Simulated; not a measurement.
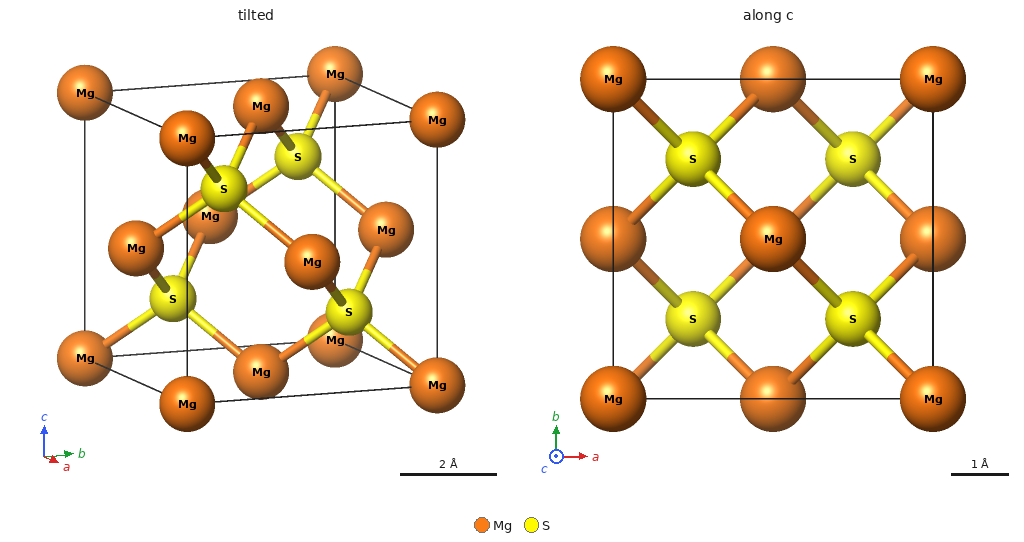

Ball-and-stick drawing of the structure, looking slightly off an axis and along the c axis. The conventional unit cell is drawn as a box.

MgS, zinc blende (sphalerite type), space group F-43m (No. 216), a = 5.662 Å, b = 5.662 Å, c = 5.662 Å, α = 90.00°, β = 90.00°, γ = 90.00°. Origin of the cell: a structure listed in the Materials Project. Earlier steps of the study may have refined or changed the cell and positions. A calculation with the program used it as input.

This one geometry was computed with an electronic-structure code (DFT, plane waves, PAW) at six levels of theory: PBE0, LC-wPBE, PBE, r2SCAN0, LDA and dielectric-dependent PBE0 (fraction 1/eps_inf of PBE). It was relaxed beforehand with r2SCAN.

**Which level gives the highest pressure at this volume, and what does that say about its equilibrium volume?**

Highest: PBE (1.1 GPa), which points to the largest equilibrium volume. Lowest, with the smallest volume: LDA (-2.1 GPa). Levels within 0.5 GPa of each other can't be told apart.

**How does the band gap change with the level of theory?**

LDA: a gap of 3.18 eV, direct; PBE: a gap of 3.47 eV, direct; dielectric-dependent PBE0 (fraction 1/eps_inf of PBE): a gap of 5.19 eV, direct; PBE0: a gap of 5.21 eV, direct; r2SCAN0: a gap of 5.60 eV, direct; LC-wPBE: a gap of 9.52 eV, direct.

**Collect the results in a table.**

| level | cutoff (eV) | k-mesh of the run's cell | gap (eV) | pressure (GPa) |
| --- | --- | --- | --- | --- |
| PBE0 | 420 | 6×6×6 | 5.21 | 0.0 |
| LC-wPBE | 420 | 6×6×6 | 9.52 | -1.1 |
| PBE | 420 | 8×8×8 | 3.47 | 1.1 |
| r2SCAN0 | 500 | 6×6×6 | 5.60 | -0.5 |
| LDA | 420 | 8×8×8 | 3.18 | -2.1 |
| dielectric-dependent PBE0 (fraction 1/eps_inf of PBE) | 420 | 6×6×6 | 5.19 | 0.0 |

Gaps are taken on the k-mesh, the band path or extra points of each run.

Cost: 6 timed runs behind this (inputs of 2 atoms) took 0.87 to 29 s of wall time each (median 19 s), on 2 threads of Arm Neoverse V2. For example: LDA single point, 0.87 s; PBE band structure, 1.3 s; LC-wPBE single point, 15 s; PBE0 single point, 24 s; r2SCAN0 single point, 29 s. Launch command: `dft run input.yaml --threads 2 --pin off --max-ram 2211MiB --backend cpu --events-out ev --progress --plain --runs-dir out`. Each time covers all that its run computed. The hosts were shared with other jobs. The program was a development build.
